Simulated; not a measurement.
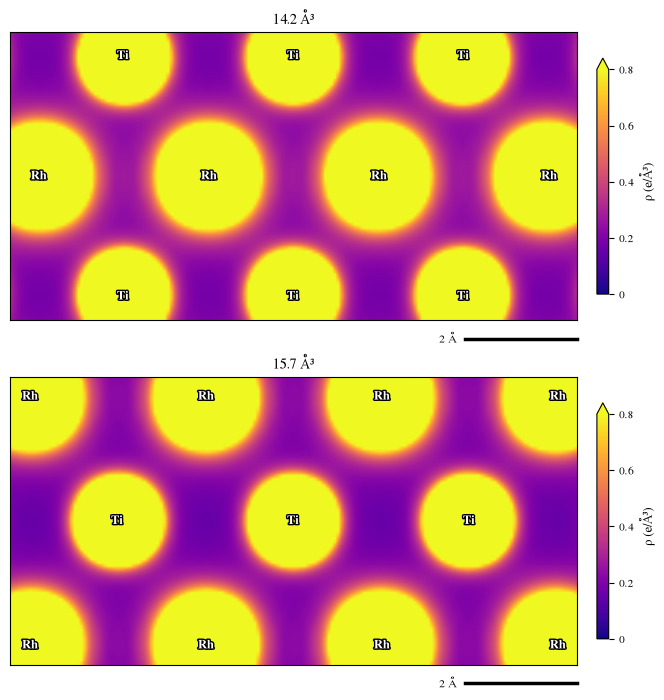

TiRh. The valence electron density of cells scaled evenly to different volumes (given per atom above each panel), on the (011) plane of each (indices in the axes of the cell below), at one length scale and on one colour scale.

A structure from a database of computed crystals, not necessarily the ambient phase.

Level of theory: Kohn-Sham DFT of a periodic cell, PBE, built-in PAW.

The density is the valence pseudo-density of a PAW calculation; it isn't the true density close to the nuclei.

The largest cell:

```
CELL_PARAMETERS angstrom
3.15620 0.00000 0.00000
0.00000 3.15620 0.00000
0.00000 0.00000 3.15620
ATOMIC_POSITIONS crystal
Rh 0.00000 0.00000 0.00000
Ti 0.50000 0.50000 0.50000
```

| volume (Å³/atom) | Ti–Rh contact in the plane (Å) | ρ at its midpoint (e/Å³) | pressure (GPa) | 
| --- | --- | --- | --- |
| 14.21 | 2.643 | 0.331 | 12.2 | 
| 15.12 | 2.698 | ? | ? | 
| 15.72 | 2.733 | 0.288 | −7.5 | 

Question: What values belong in the row with question marks?

Answer: Over the known rows ln ρ falls by 1.55 per Å of Ti–Rh distance (the line through the two), which gives 0.304 e/Å³ at 2.698 Å; the calculation gives 0.304 e/Å³. For the pressure, a straight line in volume between the neighbouring rows gives 0.3 GPa; the calculation gives −0.9, lower because pressure rises ever faster on compression.

Time and hardware: 3 timed runs behind this (PBE single point; inputs of 2 atoms) took 0.86 to 1.8 s of wall time each, on 2 threads of Arm Neoverse V2. Launch command: `dft run input.yaml --threads 2 --pin off --max-ram 5120MiB --backend cpu --events-out ev --progress --plain --runs-dir out`. The hosts were shared with other jobs. The program was a development build.
